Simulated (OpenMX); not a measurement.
## Energy of TaC along an even scaling of the cell

System: TaC (Fm-3m, 2 atoms in the cell).
Method: Kohn-Sham DFT of a periodic cell, PBE, OpenMX 2013 PBE set, no spin polarisation (OpenMX 3.8.5).

The 7 runs differ only in the geometry, by an even scaling of the cell at fixed fractional positions. The structure derives from an entry of the Crystallography Open Database.

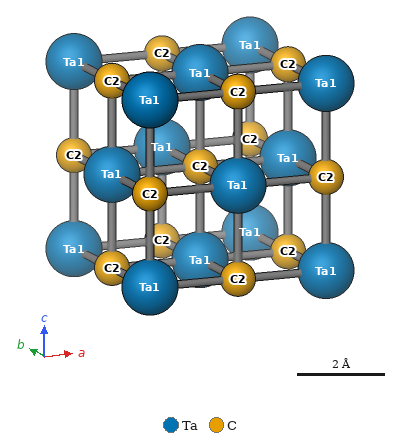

Figure 1. The structure of run 4 (ball-and-stick view of the cell 4 times as large as that of the calculation, set on its symmetry axes, seen slightly off an axis; atoms are numbered from 1 in the order of the input). An atom can appear more than once, as a periodic image.

**Input of run 4**
```
System.CurrrentDirectory             ./
System.Name                          TaC
DATA.PATH                            ./DFT_DATA13
level.of.stdout                      1
level.of.fileout                     0
Species.Number                       2
<Definition.of.Atomic.Species
  Ta  Ta7.0-s3p2d2f1         Ta_PBE13
  C   C6.0-s2p2d1            C_PBE13
Definition.of.Atomic.Species>

Atoms.Number                         2
Atoms.SpeciesAndCoordinates.Unit     FRAC
<Atoms.SpeciesAndCoordinates
    1  Ta    0.0000000000    0.0000000000    0.0000000000   6.500  6.500
    2  C     0.5000000000    0.5000000000    0.5000000000   2.000  2.000
Atoms.SpeciesAndCoordinates>

Atoms.UnitVectors.Unit               Ang
<Atoms.UnitVectors
     0.0000000000    2.2230000000    2.2230000000
     2.2230000000    0.0000000000    2.2230000000
     2.2230000000    2.2230000000    0.0000000000
Atoms.UnitVectors>

scf.XcType                           GGA-PBE
scf.SpinPolarization                 off
scf.ElectronicTemperature            580.226
scf.energycutoff                     400.0
scf.maxIter                          100
scf.EigenvalueSolver                 band
scf.Kgrid                            11 11 11
scf.Mixing.Type                      rmm-diisk
scf.Init.Mixing.Weight               0.05
scf.Min.Mixing.Weight                0.001
scf.Max.Mixing.Weight                0.3
scf.Mixing.History                   25
scf.Mixing.StartPulay                8
scf.criterion                        1.0e-8
scf.stress.tensor                    on
MD.Type                              nomd
```

Command:
```bash
openmx TaC.dat -nt 1 > TaC.std
```

Run 2 has the same physical settings and fractional positions; its lattice vectors (Å) are:
```
   0.000000    2.192956    2.192956
   2.192956    0.000000    2.192956
   2.192956    2.192956    0.000000
```

**Results, with one run withheld**

| run | volume per atom (Å³) | free energy per atom, from the lowest run given (meV) |
| --- | --- | --- |
| 1 | 10.326 | 58.98 |
| 2 | 10.546 | ? |
| 3 | 10.766 | 8.64 |
| 4 | 10.985 | 0.00 |
| 5 | 11.205 | 0.42 |
| 6 | 11.425 | 9.20 |
| 7 | 11.645 | 25.85 |

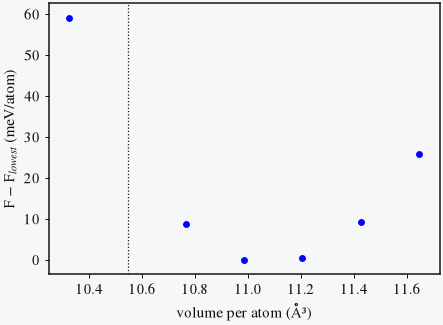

Figure 2. Free energy per atom of the runs given; the dotted line marks run 2.

What should run 2 give?

A cubic polynomial in V^(−2/3) (the Birch–Murnaghan form), fitted to the 6 runs given, misses them by at most 0.11 meV per atom. With x = V^(−2/3) − 0.20164 Å⁻², it reads F = −0.85517 + 577.28 x + 6.3166e+05 x² + 6.3561e+05 x³ (meV per atom). At run 2 it gives 28.03 meV per atom, and the run itself gives 27.97. The fit has its minimum at 11.082 Å³ per atom, where V d²F/dV² gives 328 GPa: the bulk modulus at this level, since symmetry fixes the shape and the positions.

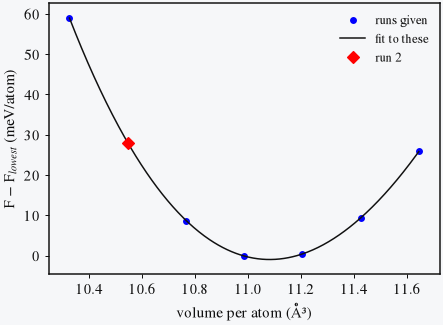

Figure 3. The fit and the withheld run.

**Some lines of the output (run 2)**
```
[...]
  Cell_Volume =    142.336448097854 (Bohr^3)
        Total energy (Hartree) at MD = 1
   kloop=0
   kloop=1
   kloop=665
```

Notes: Spin–orbit coupling is left out, which matters for Ta. With a small basis of atomic orbitals these values can differ much from converged plane-wave results.

Cost: 7 timed runs behind this (PBE single point; inputs of 2 atoms) took 2.3 to 2.7 min of wall time each (median 2.4 min), on one thread of Arm Neoverse V1. The hosts were shared, so the times are rough.
